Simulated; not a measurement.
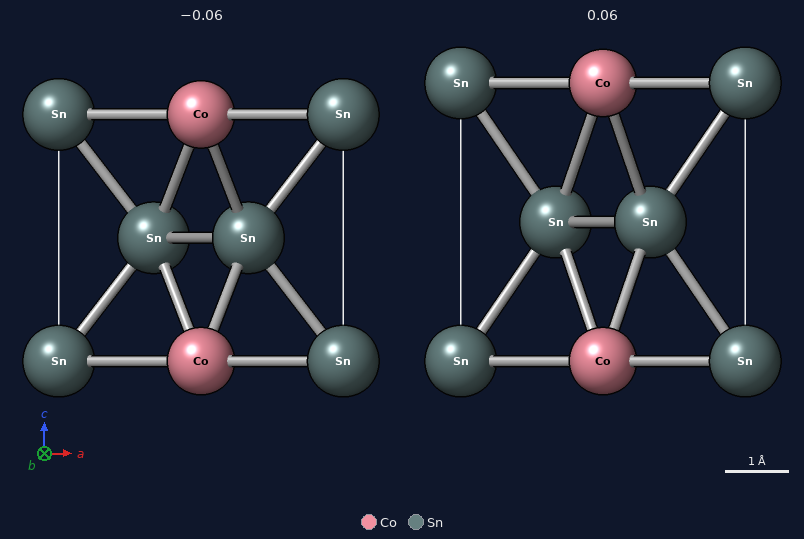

Solid CoSn (set up in P6/mmm), under strain along c alone (the other axes held, atoms fixed by symmetry), with energies (extrapolated to zero smearing) counted from the relaxed crystal, which is the row at zero. The picture shows the first and the last member. The picture is a ball-and-stick view of the cell of the calculation, seen along the b axis.

Computed with an electronic-structure code: DFT PBEsol, scalar-relativistic, plane waves, PAW. Set-up: plane-wave cutoff 420 eV; k-point mesh 12 × 12 × 8; occupations gaussian; smearing width 0.1 eV; no spin polarisation.

```tsv
strain	energy (meV/atom)	a (Å)	c (Å)
−0.06	61.78	5.220	3.918
−0.04	?	?	?
−0.02	6.00	5.220	4.085
0.0	0.00	5.220	4.168
0.02	6.02	5.220	4.252
0.04	22.17	5.220	4.335
0.06	46.75	5.220	4.419
```

**Estimate the missing row from the others, and compare with the calculation.**

A parabola through three neighbouring rows (−0.06, −0.02, 0.0) gives, with Lagrange weights, (0.3333)(61.78) + (1.0000)(6.00) + (−0.3333)(0.00) = 26.59 meV/atom. The calculation gives 25.96 meV/atom (a = 5.220 Å, c = 4.002 Å). The estimate is 0.63 meV/atom too high. From the first member to the last: Co–Sn 2.472 → 2.674 Å.

The whole series:

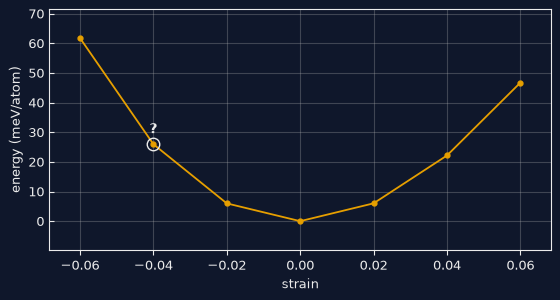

Whether another phase lies lower wasn't checked.

Limits of the set-up: an element that often carries a moment was run without spin polarisation.

Time and hardware: 7 of the runs behind this (PBEsol single point; inputs of 6 atoms) took 24 to 51 s of wall time each (median 27 s), on one thread of AMD EPYC 7R43 (Zen 3) or Arm Neoverse V2. Launch command: `dft run input.yaml --threads 1 --pin off --max-ram 2560MiB --backend cpu --events-out ev --progress --plain --runs-dir out`. The hosts were shared, and the program was a development build.
